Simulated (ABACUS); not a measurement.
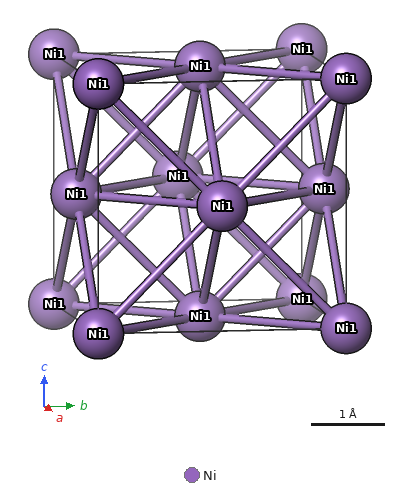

The input geometry (ball-and-stick view of the cell 4 times as large as that of the calculation, set on its symmetry axes, seen slightly off an axis; atoms are numbered from 1 in the order of the input). Near neighbours in the crystal (not all of them lie inside the picture): Ni has 12 Ni at 2.46 Å.

# Band-structure run of Ni (part 1 of 2)

System: Ni (Fm-3m, 1 atom in the cell).
Method: Kohn-Sham DFT of a periodic cell, LDA, PseudoDojo NC SR 0.4.1 LDA standard, spin-polarised (ABACUS 3.10.1).

The structure derives from a Materials Project entry.

The program's output:
```
ABACUS v3.10.1

               Atomic-orbital Based Ab-initio Computation at UStc

 ------------------------------------------------------------------------------------

 READING GENERAL INFORMATION
                           global_out_dir = OUT.Ni/
                           global_in_card = INPUT
                               pseudo_dir = ./
                              orbital_dir =
                                    DSIZE = 4
                                    GSIZE = 1

 READING UNITCELL INFORMATION
                                    ntype = 1
                  lattice constant (Bohr) = 1.88973
              lattice constant (Angstrom) = 1

 READING ATOM TYPE 1
                               atom label = Ni
                      L=0, number of zeta = 1
                      L=1, number of zeta = 1
                      L=2, number of zeta = 1
             number of atom for this type = 1
               magnetization of element 1 = 1

                        TOTAL ATOM NUMBER = 1
DIRECT COORDINATES
    atom                   x                   y                   z     mag                  vx                  vy                  vz
taud_Ni1            0.0000000000        0.0000000000        0.0000000000  1.0000        0.0000000000        0.0000000000        0.0000000000

                          Volume (Bohr^3) = 70.8037
                             Volume (A^3) = 10.492

 Lattice vectors: (Cartesian coordinate: in unit of a_0)
                   +0            +1.73757            +1.73757
             +1.73757                  +0            +1.73757
             +1.73757            +1.73757                  +0
 Reciprocal vectors: (Cartesian coordinate: in unit of 2 pi/a_0)
            -0.287758           +0.287758           +0.287758
            +0.287758           -0.287758           +0.287758
            +0.287758           +0.287758           -0.287758
 The esolver type has been set to : ksdft_pw

                PAO radial cut off (Bohr) = 10

 Read in pseudopotential file is Ni.upf
                     pseudopotential type = NC
          exchange-correlation functional = SLA PW NOGXNOGC
                 nonlocal core correction = 1
                        valence electrons = 18
                                     lmax = 2
                           number of zeta = 4
                     number of projectors = 6
                           L of projector = 0
                           L of projector = 0
                           L of projector = 1
                           L of projector = 1
                           L of projector = 2
                           L of projector = 2
 XC functional updated to : pz
          exchange-correlation functional = PZ
     initial pseudo atomic orbital number = 10
 The readin total magnetization is 1

 SETUP THE ELECTRONS NUMBER
            electron number of element Ni = 18
      total electron number of element Ni = 18
            AUTOSET number of electrons:  = 18
                           occupied bands = 9
                                   NBANDS = 20
                                   NLOCAL = 9

%%%%%%%%%%%%%%%%%%%%%%%%%%%%%%%%%%%%%%%%%%%%%%%%%%%%%%%%%%%%%%%%%%%%%%%%%%%%%%%%%%%%%%%%%%%%%%%%%%%%%%%%%%
 Warning: the number of valence electrons in pseudopotential > 10 for Ni: [Ar] 3d8 4s2
 Pseudopotentials with additional electrons can yield (more) accurate outcomes, but may be less efficient.
 If you're confident that your chosen pseudopotential is appropriate, you can safely ignore this warning.
%%%%%%%%%%%%%%%%%%%%%%%%%%%%%%%%%%%%%%%%%%%%%%%%%%%%%%%%%%%%%%%%%%%%%%%%%%%%%%%%%%%%%%%%%%%%%%%%%%%%%%%%%%

 SETUP THE PLANE WAVE BASIS
 energy cutoff for charge/potential (unit:Ry) = 392
            fft grid for charge/potential = [ 30, 30, 30 ]
                        fft grid division = [ 1, 1, 1 ]
        big fft grid for charge/potential = [ 30, 30, 30 ]
                                     nbxx = 7200
                                     nrxx = 7200

 SETUP PLANE WAVES FOR CHARGE/POTENTIAL
                    number of plane waves = 9377
                         number of sticks = 583

 PARALLEL PW FOR CHARGE/POTENTIAL
     PROC   COLUMNS(POT)             PW
        1            145           2342
        2            146           2345
        3            146           2345
        4            146           2345
 --------------- sum -------------------
        4            583           9377
                            number of |g| = 141
                                  max |g| = 35.4403
                                  min |g| = 0.248413

----------- Double Check Mixing Parameters Begin ------------
mixing_type: broyden
mixing_beta: 0.4
mixing_gg0: 1
mixing_gg0_min: 0.1
mixing_beta_mag: 1.6
mixing_gg0_mag: 0
mixing_ndim: 8
----------- Double Check Mixing Parameters End ------------

 LATTICE VECTORS: (CARTESIAN COORDINATE: IN UNIT OF A0)
                   +0            +1.73757            +1.73757
             +1.73757                  +0            +1.73757
             +1.73757            +1.73757                  +0
                       right hand lattice = 1
                                   NORM_A = 2.4573
                                   NORM_B = 2.4573
                                   NORM_C = 2.4573
                           ALPHA (DEGREE) = 60
                           BETA  (DEGREE) = 60
                           GAMMA (DEGREE) = 60

 The lattice vectors have been changed (STRU_SIMPLE.cif)

(for optimal symmetric configuration:)
                             BRAVAIS TYPE = 3
                     BRAVAIS LATTICE NAME = 03. Cubic F (face-centered)
                                    ibrav = 3
                                    IBRAV = 3
                                  BRAVAIS = FACE CENTERED CUBIC
                       LATTICE CONSTANT A = 3.47515
Original cell was already a primitive cell.
                        ROTATION MATRICES = 48
              PURE POINT GROUP OPERATIONS = 48
                   SPACE GROUP OPERATIONS = 48
                              POINT GROUP = O_h
               POINT GROUP IN SPACE GROUP = O_h

 SETUP K-POINTS
                                    nspin = 2
                   Input type of k points = Monkhorst-Pack(Gamma)
                                   nkstot = 1000
                       right hand lattice = 1
(for reciprocal lattice: )
                             BRAVAIS TYPE = 2
                     BRAVAIS LATTICE NAME = 02. Cubic I (body-centered)
                                    ibrav = 2
                       right hand lattice = 1
(for k-lattice: )
                             BRAVAIS TYPE = 2
                     BRAVAIS LATTICE NAME = 02. Cubic I (body-centered)
                                    ibrav = 2
                       right hand lattice = 1
                        ROTATION MATRICES = 48
                               nkstot_ibz = 47
K-POINTS REDUCTION ACCORDING TO SYMMETRY
     IBZ    DIRECT_X    DIRECT_Y    DIRECT_Z  WEIGHT  ibz2bz
       1  0.00000000  0.00000000  0.00000000  0.0010       0
       2  0.10000000  0.10000000  0.10000000  0.0080       1
       3  0.20000000  0.20000000  0.20000000  0.0080       2
       4  0.30000000  0.30000000  0.30000000  0.0080       3
       5  0.40000000  0.40000000  0.40000000  0.0080       4
       6  0.50000000  0.50000000  0.50000000  0.0040       5
       7  0.10000000  0.10000000  0.00000000  0.0060      11
       8  0.20000000  0.20000000  0.10000000  0.0240      12
       9  0.30000000  0.30000000  0.20000000  0.0240      13
      10  0.40000000  0.40000000  0.30000000  0.0240      14
      11  0.50000000  0.50000000  0.40000000  0.0240      15
      12  0.50000000  0.40000000  0.40000000  0.0240      16
      13  0.40000000  0.30000000  0.30000000  0.0240      17
      14  0.30000000  0.20000000  0.20000000  0.0240      18
      15  0.10000000  0.10000000  0.20000000  0.0120      19
      16  0.20000000  0.20000000  0.00000000  0.0060      22
      17  0.30000000  0.30000000  0.10000000  0.0240      23
      18  0.40000000  0.40000000  0.20000000  0.0240      24
      19  0.50000000  0.50000000  0.30000000  0.0240      25
      20 -0.40000000  0.40000000  0.40000000  0.0240      26
      21  0.50000000  0.30000000  0.30000000  0.0240      27
      22  0.40000000  0.20000000  0.20000000  0.0120      28
      23  0.30000000  0.30000000  0.00000000  0.0060      33
      24  0.40000000  0.40000000  0.10000000  0.0240      34
      25  0.50000000  0.50000000  0.20000000  0.0240      35
      26 -0.30000000  0.40000000  0.40000000  0.0240      36
      27 -0.40000000  0.30000000  0.30000000  0.0120      37
      28  0.40000000  0.40000000  0.00000000  0.0060      44
      29  0.50000000  0.50000000  0.10000000  0.0240      45
      30 -0.20000000  0.40000000  0.40000000  0.0120      46
[... 17 further k points ...]

                               nkstot now = 47
[... K-POINTS DIRECT COORDINATES: 47 rows ...]

           k-point number in this process = 47
       minimum distributed K point number = 47
[... stars of the k points ...]
                             nks(nspin=2) = 94
                          nkstot(nspin=2) = 94

[... K-POINTS CARTESIAN COORDINATES: 94 rows ...]

[... K-POINTS DIRECT COORDINATES: 94 rows ...]

 SETUP PLANE WAVES FOR WAVE FUNCTIONS
     energy cutoff for wavefunc (unit:Ry) = 98
              fft grid for wave functions = [ 30, 30, 30 ]
                    number of plane waves = 1687
                         number of sticks = 187

 PARALLEL PW FOR WAVE FUNCTIONS
     PROC   COLUMNS(POT)             PW
        1             47            421
        2             47            423
        3             47            423
        4             46            420
 --------------- sum -------------------
        4            187           1687

 SETUP NONLOCAL PSEUDOPOTENTIALS IN PLANE WAVE BASIS
 Ni non-local projectors:
 projector 1 L=0
 projector 2 L=0
 projector 3 L=1
 projector 4 L=1
 projector 5 L=2
 projector 6 L=2
      TOTAL NUMBER OF NONLOCAL PROJECTORS = 18

 Init Non-Local PseudoPotential table :
 Init Non-Local-Pseudopotential done.

                                     npwx = 303

 Make real space PAO into reciprocal space.
       max mesh points in Pseudopotential = 1001
     dq(describe PAO in reciprocal space) = 0.01
                                    max q = 1192

 number of pseudo atomic orbitals for Ni is 4
WARNING: norm of atomic wavefunction # 4 of atomic type Ni is 0.999957, renormalized

 -------------------------------------------
 SELF-CONSISTENT
 -------------------------------------------
                                 init_chg = atomic

 PW ALGORITHM --------------- ION=   1  ELEC=   1--------------------------------
 Notice: Threshold on eigenvalues was too large.
 hsover_error=0.18 > DRHO=0.00590108
 Origin diag ethr = 0.01
 New diag ethr = 3.27838e-05
          total magnetism (Bohr mag/cell) = 0.722698
       absolute magnetism (Bohr mag/cell) = 0.750983
                        nelec for spin up = 9.36135
                      nelec for spin down = 8.63865

 Density error is 0.00590511209544
                          Error Threshold = 3.27837714815e-05
----------------------------------------------------------
     Energy           Rydberg                 eV
----------------------------------------------------------
 E_KohnSham     -335.3171017887      -4562.2232211722
 E_Harris       -335.0842757784      -4559.0554607894
 E_Fermi        1.3923111237         18.9433646712
----------------------------------------------------------

 PW ALGORITHM --------------- ION=   1  ELEC=   2--------------------------------
          total magnetism (Bohr mag/cell) = 0.662456253535
       absolute magnetism (Bohr mag/cell) = 0.733141569953
                        nelec for spin up = 9.33122812677
                      nelec for spin down = 8.66877187323

 Density error is 0.00159684166574
                          Error Threshold = 3.2806178308e-05
----------------------------------------------------------
     Energy           Rydberg                 eV
----------------------------------------------------------
 E_KohnSham     -335.3177711823      -4562.2323287398
 E_Harris       -335.2900300337      -4561.8548910489
 E_Fermi        1.3931135871         18.9542827451
----------------------------------------------------------

 PW ALGORITHM --------------- ION=   1  ELEC=   3--------------------------------
          total magnetism (Bohr mag/cell) = 0.682779165785
       absolute magnetism (Bohr mag/cell) = 0.738646274153
                        nelec for spin up = 9.34138958289
                      nelec for spin down = 8.65861041711

 Density error is 0.000280615622252
                          Error Threshold = 8.87134258746e-06
----------------------------------------------------------
     Energy           Rydberg                 eV
----------------------------------------------------------
 E_KohnSham     -335.3177098205      -4562.2314938688
 E_Harris       -335.3213238019      -4562.2806646089
 E_Fermi        1.3946558767         18.9752666728
----------------------------------------------------------

 PW ALGORITHM --------------- ION=   1  ELEC=   4--------------------------------
          total magnetism (Bohr mag/cell) = 0.690782129617
       absolute magnetism (Bohr mag/cell) = 0.745492744191
                        nelec for spin up = 9.34539106481
                      nelec for spin down = 8.65460893519

 Density error is 1.1773193664e-05
                          Error Threshold = 1.55897567918e-06
----------------------------------------------------------
     Energy           Rydberg                 eV
----------------------------------------------------------
 E_KohnSham     -335.3177386107      -4562.2318855796
 E_Harris       -335.2955436098      -4561.9299071010
 E_Fermi        1.3954613601         18.9862258358
----------------------------------------------------------

 PW ALGORITHM --------------- ION=   1  ELEC=   5--------------------------------
          total magnetism (Bohr mag/cell) = 0.687990991809
       absolute magnetism (Bohr mag/cell) = 0.744693252907
                        nelec for spin up = 9.3439954959
                      nelec for spin down = 8.6560045041

 Density error is 7.63413670922e-07
                          Error Threshold = 6.54066314668e-08
----------------------------------------------------------
     Energy           Rydberg                 eV
```
